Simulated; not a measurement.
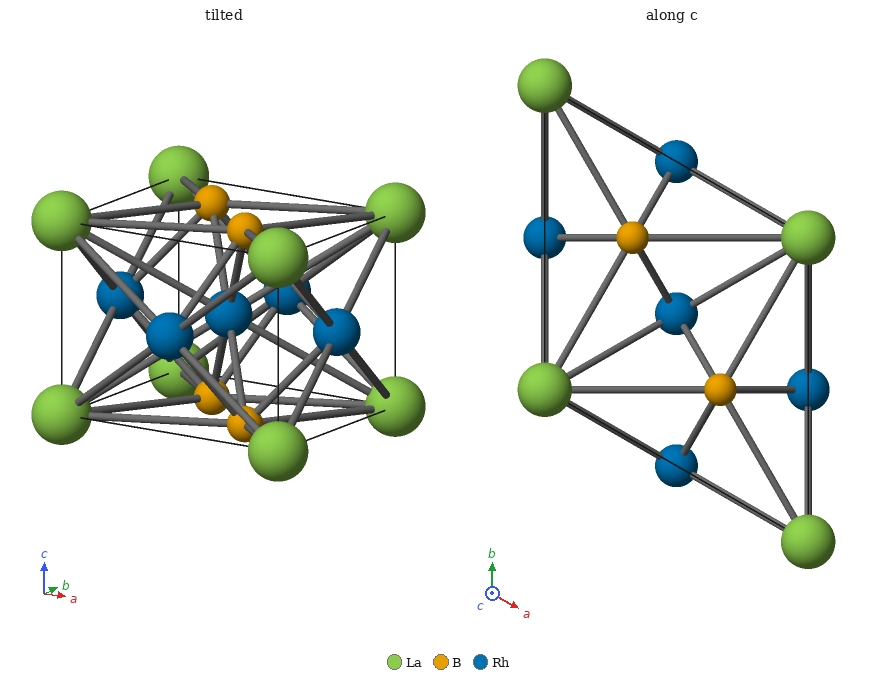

Drawn in the ball-and-stick manner and seen slightly off an axis and along the c axis. The frame is the conventional unit cell; atoms at its boundary are shown with their periodic copies.

LaB2Rh3, CeCo₃B₂ type, space group P6/mmm (No. 191), a = 5.491 Å, b = 5.491 Å, c = 3.174 Å, α = 90.00°, β = 90.00°, γ = 120.00°. The structure was taken from a structure as deposited in the Crystallography Open Database. Earlier steps of the study, as a rule a relaxation of our own, may have changed the cell and positions, so they can lie some per cent off the listed ones. The program was used for an electronic-structure calculation on it.

This one geometry was computed with an electronic-structure code (DFT, plane waves, PAW) at four levels of theory: PBE with spin-orbit coupling, r2SCAN, LDA and PBEsol.

Which level gives the highest pressure at this volume, and what does that say about its equilibrium volume?

Answer. Highest: PBE with spin-orbit coupling (0.0 GPa), which points to the largest equilibrium volume. Lowest, with the smallest volume: LDA (-11.0 GPa). Levels within 0.5 GPa of each other can't be told apart.

How does the band gap change with the level of theory?

Answer. All levels give a metal.

Collect the results in a table.

Answer.
| level | cutoff (eV) | k-mesh of the run's cell | gap (eV) | pressure (GPa) |
| --- | --- | --- | --- | --- |
| PBE with spin-orbit coupling | 420 | 6×6×10 | metal | 0.0 |
| r2SCAN | 500 | 6×6×10 | metal | -2.5 |
| LDA | 420 | 6×6×10 | metal | -11.0 |
| PBEsol | 420 | 6×6×10 | metal | -6.8 |

Gaps are taken on the k-mesh, the band path or extra points of each run.

Wall times with 6 atoms in the input: LDA single point, 2.4 s; PBEsol single point, 2.5 s; r2SCAN single point, 6.2 s; PBE single point with spin-orbit coupling, 28 s. They ran on 4 threads of Arm Neoverse V2. Launch command: `dft run input.yaml --threads 4 --pin off --max-ram 7168MiB --backend cpu --events-out ev --progress --plain --runs-dir out`. This isn't a like-for-like benchmark. The hosts were shared, and the program was a development build.
